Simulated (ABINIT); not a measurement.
BP: geometry relaxation (part 1 of 2)

The run: geometry relaxation of BP (2 atoms in the cell). Method and program: Kohn-Sham DFT of a periodic cell, LDA, JTH PAW LDA v2.0, no spin polarisation (ABINIT 10.8.3).

The structure derives from an entry of the Crystallography Open Database.

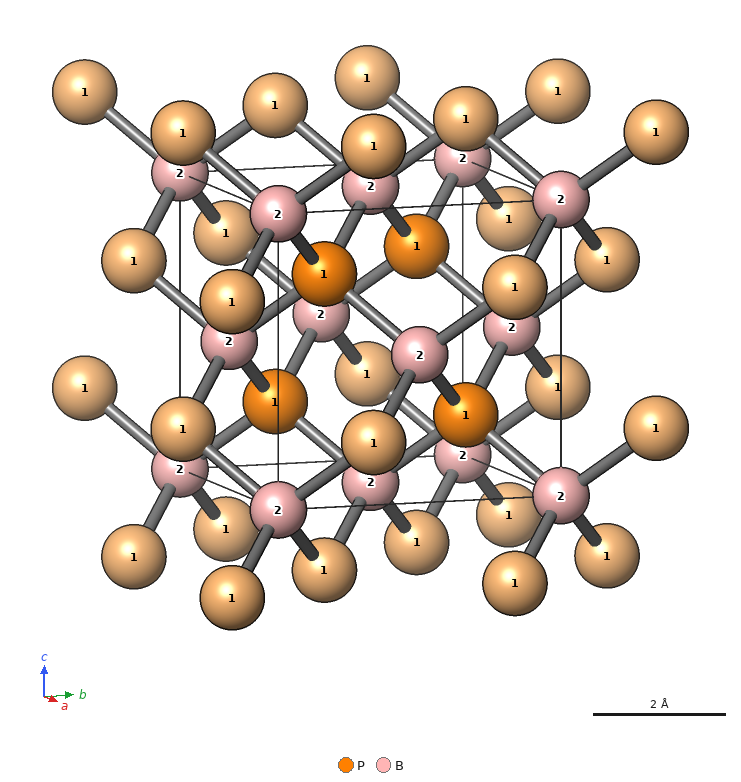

Figure 1. The structure as given in the input (ball-and-stick view of the cell 4 times as large as that of the calculation, set on its symmetry axes, seen slightly off an axis; neighbours outside the cell are drawn fainter; atoms are numbered from 1 in the order of the input). Near neighbours in the crystal (not all of them lie inside the picture): P has 4 B at 1.97 Å; B has 4 P at 1.97 Å.

### Input file
```
pp_dirpath "./"
pseudos "P.LDA_PW-JTH.xml, B.LDA_PW-JTH.xml"

acell 3*1.0
rprim
     0.0000000000     4.2877885768     4.2877885768
     4.2877885768     0.0000000000     4.2877885768
     4.2877885768     4.2877885768     0.0000000000
ntypat 2
znucl 15 5
natom 2
typat 1 2
chkprim 0
chksymtnons 0
tolsym 1.0e-6
xred
            3/4            3/4            3/4
            0.0            0.0            0.0

ecut 408.170794 eV
pawecutdg 30.0
ecutsm 0.5

kptopt 1
ngkpt 8 8 8
nshiftk 1
shiftk 0.0 0.0 0.0

ixc 7

nband 8
occopt 3
tsmear 0.05 eV

nstep 80
tolvrs 1.0e-12

iomode 3
prteig 0
prtebands 0
prtwf 0
prtden 0

ionmov 22
optcell 2
ntime 50
tolmxf 2.0e-5
dilatmx 1.08
```

Run on 1 thread of Arm Neoverse V1, 24 GiB of memory available, shared host.

Run as:
```bash
abinit run.abi > log 2>&1
```

### The program's output
```
.Version 10.8.3 of ABINIT
 Symmetries : space group F-4 3 m (#216); Bravais cF (face-center cubic)
================================================================================
 Values of the parameters that define the memory need of the present run
     intxc =       0    ionmov =      22      iscf =      17    lmnmax =       8
     lnmax =       4     mgfft =      24  mpssoang =       2    mqgrid =    3001
     natom =       2  nloc_mem =       2    nspden =       1   nspinor =       1
    nsppol =       1      nsym =      24    n1xccc =       1    ntypat =       2
    occopt =       3   xclevel =       1
       mpw =         560          nfft =       13824          nkpt =          29
 PAW method is used; the additional fine FFT grid is defined by:
   mgfftf=        36    nfftf =     46656
================================================================================
================================================================================

--------------------------------------------------------------------------------
------------- Echo of variables that govern the present computation ------------
--------------------------------------------------------------------------------
 -outvars: echo values of preprocessed input variables --------
            acell      1.0000000000E+00  1.0000000000E+00  1.0000000000E+00 Bohr
              amu      3.09737620E+01  1.08110000E+01
          chkprim           0
      chksymtnons           0
          dilatmx      1.08000000E+00
             ecut      1.50000000E+01 Hartree
           ecutsm      5.00000000E-01 Hartree
           ionmov          22
              ixc           7
         kptrlatt        8    0    0      0    8    0      0    0    8
          kptrlen      4.85107901E+01
            natom           2
            nband           8
            ngfft          24      24      24
          ngfftdg          36      36      36
             nkpt          29
            nstep          80
             nsym          24
            ntime          50
           ntypat           2
           occopt           3
          optcell           2
        pawecutdg      3.00000000E+01 Hartree
           prtden           0
        prtebands           0
           prteig           0
            prtwf           0
            rprim      0.0000000000E+00  4.2877885768E+00  4.2877885768E+00
                       4.2877885768E+00  0.0000000000E+00  4.2877885768E+00
                       4.2877885768E+00  4.2877885768E+00  0.0000000000E+00
          spgroup         216
           tolmxf      2.00000000E-05
           tolsym      1.00000000E-06
           tolvrs      1.00000000E-12
           tsmear      1.83746611E-03 Hartree
            typat      1  2
           useylm           1
           xangst      3.4034999977E+00  3.4034999977E+00  3.4034999977E+00
                       0.0000000000E+00  0.0000000000E+00  0.0000000000E+00
            xcart      6.4316828652E+00  6.4316828652E+00  6.4316828652E+00
                       0.0000000000E+00  0.0000000000E+00  0.0000000000E+00
             xred      7.5000000000E-01  7.5000000000E-01  7.5000000000E-01
                       0.0000000000E+00  0.0000000000E+00  0.0000000000E+00
            znucl       15.00000    5.00000

================================================================================

 chkinp: Checking input parameters for consistency.

================================================================================
== DATASET  1 ==================================================================

--- !DatasetInfo
iteration_state: {dtset: 1, }
dimensions: {natom: 2, nkpt: 29, mband: 8, nsppol: 1, nspinor: 1, nspden: 1, mpw: 560, }
cutoff_energies: {ecut:  15.0, pawecutdg:  30.0, }
electrons: {nelect:   8.00000000E+00, charge:   0.00000000E+00, occopt:   3.00000000E+00, tsmear:   1.83746611E-03, }
meta: {optdriver: 0, ionmov: 22, optcell: 2, iscf: 17, paral_kgb: 0, }
...

 Exchange-correlation functional for the present dataset will be:
  LDA: Perdew-Wang 92 LSD fit to Ceperley-Alder data - ixc=7
  J.P.Perdew and Y.Wang, PRB 45, 13244 (1992)

 Real(R)+Recip(G) space primitive vectors, cartesian coordinates (Bohr,Bohr^-1):
 R(1)=  0.0000000  4.2877886  4.2877886  G(1)= -0.1166102  0.1166102  0.1166102
 R(2)=  4.2877886  0.0000000  4.2877886  G(2)=  0.1166102 -0.1166102  0.1166102
 R(3)=  4.2877886  4.2877886  0.0000000  G(3)=  0.1166102  0.1166102 -0.1166102
 Unit cell volume ucvol=  1.5766311E+02 bohr^3
 Angles (23,13,12)=  6.00000000E+01  6.00000000E+01  6.00000000E+01 degrees

 Coarse grid specifications (used for wave-functions):

 getcut: wavevector=  0.0000  0.0000  0.0000  ngfft=  24  24  24
         ecut(hartree)=     17.496   => boxcut(ratio)=   2.10198

 Fine grid specifications (used for densities):

 getcut: wavevector=  0.0000  0.0000  0.0000  ngfft=  36  36  36
         ecut(hartree)=     34.992   => boxcut(ratio)=   2.22949

 getcut : COMMENT -
  Note that boxcut > 2.2 ; recall that boxcut=Gcut(box)/Gcut(sphere) = 2
  is sufficient for exact treatment of convolution.
  Such a large boxcut is a waste : you could raise ecut
  e.g. ecut=   43.482854 Hartrees makes boxcut=2

--- Pseudopotential description ------------------------------------------------
- pspini: atom type   1  psp file is ./P.LDA_PW-JTH.xml
 Pseudopotential format is: paw10
 basis_size (lnmax)=  4 (lmn_size=  8), orbitals=   0   0   1   1
 Spheres core radius: rc_sph= 1.60765221
 Shapefunction is SIN type: shapef(r)=[sin(pi*r/rshp)/(pi*r/rshp)]**2
 Radius for shape functions =  1.60765221
 Compensation charge density is not taken into account in XC energy/potential

- pspini: atom type   2  psp file is ./B.LDA_PW-JTH.xml
 Pseudopotential format is: paw10
 basis_size (lnmax)=  4 (lmn_size=  8), orbitals=   0   0   1   1
 Spheres core radius: rc_sph= 1.70616958
 Shapefunction is SIN type: shapef(r)=[sin(pi*r/rshp)/(pi*r/rshp)]**2
 Radius for shape functions =  1.40269776
 Compensation charge density is not taken into account in XC energy/potential

   3.19188998E+01                                ecore*ucvol(ha*bohr**3)
--------------------------------------------------------------------------------

================================================================================

=== [ionmov=22] Limited-memory Broyden-Fletcher-Goldfarb-Shanno method
================================================================================

--- Iteration: ( 1/50) Internal Cycle: (1/1)
--------------------------------------------------------------------------------

---SELF-CONSISTENT-FIELD CONVERGENCE--------------------------------------------

--- !BeginCycle
iteration_state: {dtset: 1, itime: 1, icycle: 1, }
solver: {iscf: 17, nstep: 80, nline: 4, wfoptalg: 10, }
tolerances: {tolvrs: 1.00E-12, }
...

     iter   Etot(hartree)      deltaE(h)  residm     nres2
 ETOT  1  -9.6186477422023    -9.619E+00 2.409E-01 8.434E+00
 ETOT  2  -9.6206860323907    -2.038E-03 3.027E-03 7.987E-01
 ETOT  3  -9.6179748185100     2.711E-03 1.650E-03 6.022E-02
 ETOT  4  -9.6178022382231     1.726E-04 1.533E-03 3.160E-03
 ETOT  5  -9.6178098573021    -7.619E-06 1.271E-04 4.364E-04
 ETOT  6  -9.6178078326770     2.025E-06 1.237E-04 1.565E-05
 ETOT  7  -9.6178078219787     1.070E-08 8.221E-06 9.907E-07
 ETOT  8  -9.6178078234901    -1.511E-09 7.965E-06 3.723E-07
 ETOT  9  -9.6178078223674     1.123E-09 5.164E-07 1.522E-08
 ETOT 10  -9.6178078223159     5.153E-11 5.107E-07 1.625E-10
 ETOT 11  -9.6178078223172    -1.336E-12 3.277E-08 1.448E-11
 ETOT 12  -9.6178078223171     7.816E-14 3.317E-08 9.184E-13

 At SCF step   12       nres2   =  9.18E-13 < tolvrs=  1.00E-12 =>converged.

 Cartesian components of stress tensor (hartree/bohr^3)
  sigma(1 1)=  1.59759998E-04  sigma(3 2)=  0.00000000E+00
  sigma(2 2)=  1.59759998E-04  sigma(3 1)=  0.00000000E+00
  sigma(3 3)=  1.59759998E-04  sigma(2 1)=  0.00000000E+00

--- !ResultsGS
iteration_state: {dtset: 1, itime: 1, icycle: 1, }
comment   : Summary of ground state results
lattice_vectors:
- [  0.0000000,   4.2877886,   4.2877886, ]
- [  4.2877886,   0.0000000,   4.2877886, ]
- [  4.2877886,   4.2877886,   0.0000000, ]
lattice_lengths: [   6.06385,    6.06385,    6.06385, ]
lattice_angles: [ 60.000,  60.000,  60.000, ] # degrees, (23, 13, 12)
lattice_volume:   1.5766311E+02
convergence: {deltae:  7.816E-14, res2:  9.184E-13, residm:  3.317E-08, diffor: null, }
etotal    :  -9.61780782E+00
entropy   :   0.00000000E+00
fermie    :   3.29133025E-01
cartesian_stress_tensor: # hartree/bohr^3
- [  1.59759998E-04,   0.00000000E+00,   0.00000000E+00, ]
- [  0.00000000E+00,   1.59759998E-04,   0.00000000E+00, ]
- [  0.00000000E+00,   0.00000000E+00,   1.59759998E-04, ]
pressure_GPa:  -4.7003E+00
xred      :
- [  7.5000E-01,   7.5000E-01,   7.5000E-01,  P]
- [  0.0000E+00,   0.0000E+00,   0.0000E+00,  B]
cartesian_forces: # hartree/bohr
- [ -0.00000000E+00,  -0.00000000E+00,  -0.00000000E+00, ]
- [ -0.00000000E+00,  -0.00000000E+00,  -0.00000000E+00, ]
force_length_stats: {min:   0.00000000E+00, max:   0.00000000E+00, mean:   0.00000000E+00, }
...

 Integrated electronic density in atomic spheres:
 ------------------------------------------------
 Atom  Sphere_radius  Integrated_density
    1        1.60765          1.65605736
    2        1.70617          1.84140313

---OUTPUT-----------------------------------------------------------------------

 Cartesian coordinates (xcart) [bohr]
  6.43168286520000E+00  6.43168286520000E+00  6.43168286520000E+00
  0.00000000000000E+00  0.00000000000000E+00  0.00000000000000E+00
 Reduced coordinates (xred)
  7.50000000000000E-01  7.50000000000000E-01  7.50000000000000E-01
  0.00000000000000E+00  0.00000000000000E+00  0.00000000000000E+00
 Cartesian forces (fcart) [Ha/bohr]; max,rms= 0.00000E+00 0.00000E+00 (free atoms)
 -0.00000000000000E+00 -0.00000000000000E+00 -0.00000000000000E+00
 -0.00000000000000E+00 -0.00000000000000E+00 -0.00000000000000E+00
 Gradient of E wrt nuclear positions in reduced coordinates (gred)
  0.00000000000000E+00  0.00000000000000E+00  0.00000000000000E+00
  0.00000000000000E+00  0.00000000000000E+00  0.00000000000000E+00
 Scale of Primitive Cell (acell) [bohr]
  1.00000000000000E+00  1.00000000000000E+00  1.00000000000000E+00
 Real space primitive translations (rprimd) [bohr]
  0.00000000000000E+00  4.28778857680000E+00  4.28778857680000E+00
  4.28778857680000E+00  0.00000000000000E+00  4.28778857680000E+00
  4.28778857680000E+00  4.28778857680000E+00  0.00000000000000E+00
 Unitary Cell Volume (ucvol) [Bohr^3]=  1.57663108334785E+02
 Angles (23,13,12)= [degrees]
  6.00000000000000E+01  6.00000000000000E+01  6.00000000000000E+01
 Lengths [Bohr]
  6.06384875789899E+00  6.06384875789899E+00  6.06384875789899E+00
 Stress tensor in cartesian coordinates (strten) [Ha/bohr^3]
  1.59759997547301E-04  0.00000000000000E+00  0.00000000000000E+00
  0.00000000000000E+00  1.59759997547301E-04  0.00000000000000E+00
  0.00000000000000E+00  0.00000000000000E+00  1.59759997547301E-04
 Total energy (etotal) [Ha]= -9.61780782231713E+00

--- Iteration: ( 2/50) Internal Cycle: (1/1)
--------------------------------------------------------------------------------

---SELF-CONSISTENT-FIELD CONVERGENCE--------------------------------------------

--- !BeginCycle
iteration_state: {dtset: 1, itime: 2, icycle: 1, }
solver: {iscf: 17, nstep: 80, nline: 4, wfoptalg: 10, }
tolerances: {tolvrs: 1.00E-12, }
...

     iter   Etot(hartree)      deltaE(h)  residm     nres2
 ETOT  1  -9.6180570844389    -9.618E+00 1.204E-05 4.519E-02
 ETOT  2  -9.6180802700674    -2.319E-05 8.475E-07 1.317E-03
 ETOT  3  -9.6180788262890     1.444E-06 8.045E-08 1.766E-04
 ETOT  4  -9.6180788665298    -4.024E-08 1.558E-08 7.535E-06
 ETOT  5  -9.6180788770923    -1.056E-08 5.338E-09 3.800E-07
 ETOT  6  -9.6180788774024    -3.101E-10 1.738E-09 1.931E-08
 ETOT  7  -9.6180788773707     3.165E-11 7.291E-10 3.023E-10
 ETOT  8  -9.6180788773717    -9.805E-13 2.334E-10 3.677E-11
 ETOT  9  -9.6180788773716     8.704E-14 1.074E-10 6.336E-13

 At SCF step    9       nres2   =  6.34E-13 < tolvrs=  1.00E-12 =>converged.

 Cartesian components of stress tensor (hartree/bohr^3)
  sigma(1 1)=  7.98780845E-05  sigma(3 2)=  0.00000000E+00
  sigma(2 2)=  7.98780845E-05  sigma(3 1)=  0.00000000E+00
  sigma(3 3)=  7.98780845E-05  sigma(2 1)=  0.00000000E+00

--- !ResultsGS
iteration_state: {dtset: 1, itime: 2, icycle: 1, }
comment   : Summary of ground state results
lattice_vectors:
- [  0.0000000,   4.2672381,   4.2672381, ]
- [  4.2672381,   0.0000000,   4.2672381, ]
- [  4.2672381,   4.2672381,   0.0000000, ]
lattice_lengths: [   6.03479,    6.03479,    6.03479, ]
lattice_angles: [ 60.000,  60.000,  60.000, ] # degrees, (23, 13, 12)
lattice_volume:   1.5540701E+02
convergence: {deltae:  8.704E-14, res2:  6.336E-13, residm:  1.074E-10, diffor: null, }
etotal    :  -9.61807888E+00
entropy   :   0.00000000E+00
fermie    :   3.35703166E-01
cartesian_stress_tensor: # hartree/bohr^3
- [  7.98780845E-05,   0.00000000E+00,   0.00000000E+00, ]
- [  0.00000000E+00,   7.98780845E-05,   0.00000000E+00, ]
- [  0.00000000E+00,   0.00000000E+00,   7.98780845E-05, ]
pressure_GPa:  -2.3501E+00
xred      :
- [  7.5000E-01,   7.5000E-01,   7.5000E-01,  P]
- [  0.0000E+00,   0.0000E+00,   0.0000E+00,  B]
cartesian_forces: # hartree/bohr
- [ -0.00000000E+00,  -0.00000000E+00,  -0.00000000E+00, ]
- [ -0.00000000E+00,  -0.00000000E+00,  -0.00000000E+00, ]
force_length_stats: {min:   0.00000000E+00, max:   0.00000000E+00, mean:   0.00000000E+00, }
...

 Integrated electronic density in atomic spheres:
 ------------------------------------------------
 Atom  Sphere_radius  Integrated_density
    1        1.60765          1.63870137
    2        1.70617          1.89889172

---OUTPUT-----------------------------------------------------------------------
```
